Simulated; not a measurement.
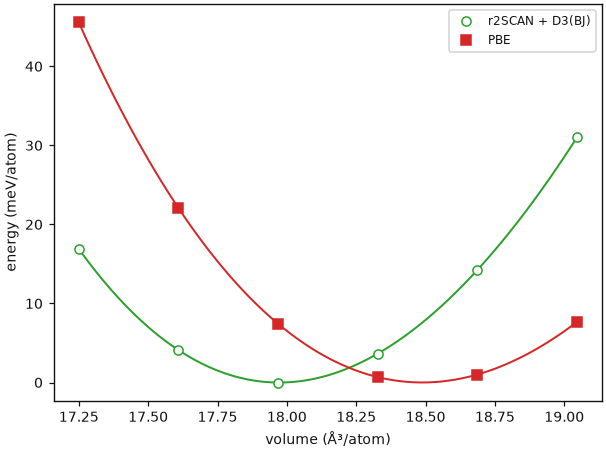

Method: plane-wave DFT, no spin polarisation; energies at scaled volumes of the given cell, shape and fractions fixed, counted from the fit's minimum, third-order Birch-Murnaghan fit. All runs: no spin polarisation.

| setting | value |
| --- | --- |
| k mesh | 9×9×9 |

Figure. Energy against volume, with one curve for each functional, for ThGe₂Rh₂ (space group I4/mmm).

Settings that differ: r2SCAN + D3(BJ): density cutoff 5120 eV, wave cutoff 640 eV, occupations Gaussian, potentials unnamed-code-PAW-accurate, smearing width 0.1 eV; PBE: density cutoff 1680 eV, wave cutoff 420 eV, occupations Fermi–Dirac, potentials built-in PAW, smearing width 0.05 eV.

The fitted equilibrium volumes, smallest first, are r2SCAN + D3(BJ) 17.972, PBE 18.488 Å³/atom. The fitted bulk moduli, smallest first, are PBE 154.3, r2SCAN + D3(BJ) 172.8 GPa.

Caveats: spin-orbit coupling left out, heavy elements; state may lie high (r2SCAN + D3(BJ)); the atomic fractions, and in a volume scan the shape, are frozen while scaling, which makes layered, chain and framework solids too stiff.

Time and hardware: 14 timed runs behind this (inputs of 5 atoms) needed 7 s to 4 min of wall time each (median 36 s), on 2 threads of Arm Neoverse V2. Of these: PBE single point (6 runs), 7 to 10 s each; r2SCAN+D3(BJ) equation of state, 4 min. Each time covers all that its run computed. The hosts were shared with other jobs. The program was a development build.
